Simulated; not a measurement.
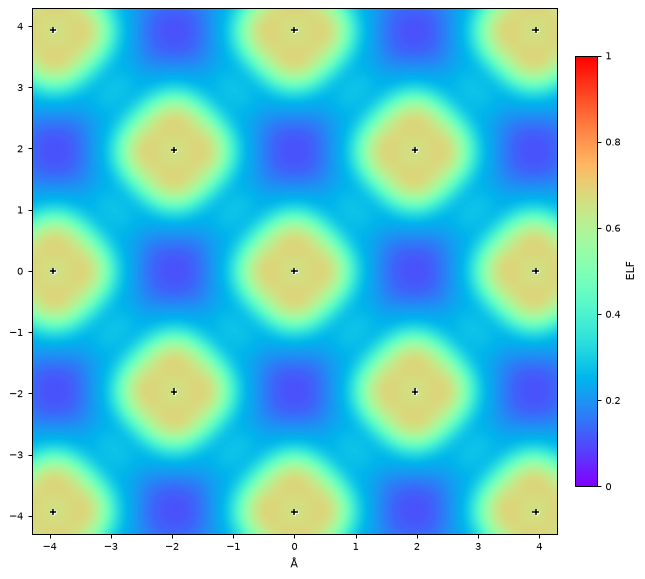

The electron localisation function on a plane through atoms (crosses mark nuclei in the plane).

Theory: DFT r2SCAN, scalar-relativistic, plane waves, PAW.

Candidates:
A. Pt, a = 3.94 Å, b = 3.94 Å, c = 3.94 Å, α = 90.00°, β = 90.00°, γ = 90.00°. Space group Fm-3m.
B. Al, a = 2.82 Å, b = 2.82 Å, c = 9.26 Å, α = 90.00°, β = 90.00°, γ = 120.00°. Space group P6₃/mmc; a cell that goes back to a database of computed crystals (as listed there, or changed since), not necessarily the ambient phase.
C. Re, a = 2.79 Å, b = 2.79 Å, c = 6.69 Å, α = 90.00°, β = 90.00°, γ = 120.00°. Space group R-3m; changed on purpose from its base cell (band edges of the strained film's bulk); computed pressure about −6 GPa in this cell; computed without spin polarisation.

Which candidate gave the map?

Candidate A: Pt on the (100) plane of the conventional cell, which holds Pt. Pt–Pt (2.79 Å): the ELF is about 0.30 at the midpoint (no shared electron pair shows on this line).

Wall-clock times: r2SCAN single point, 2.1 s on 2 threads; r2SCAN cell relaxation (2 runs), 14 to 64 s each on 1 to 2 threads. They ran on various AMD EPYC and Intel Xeon processors. This isn't a like-for-like benchmark. The hosts were shared, and the program was a development build.
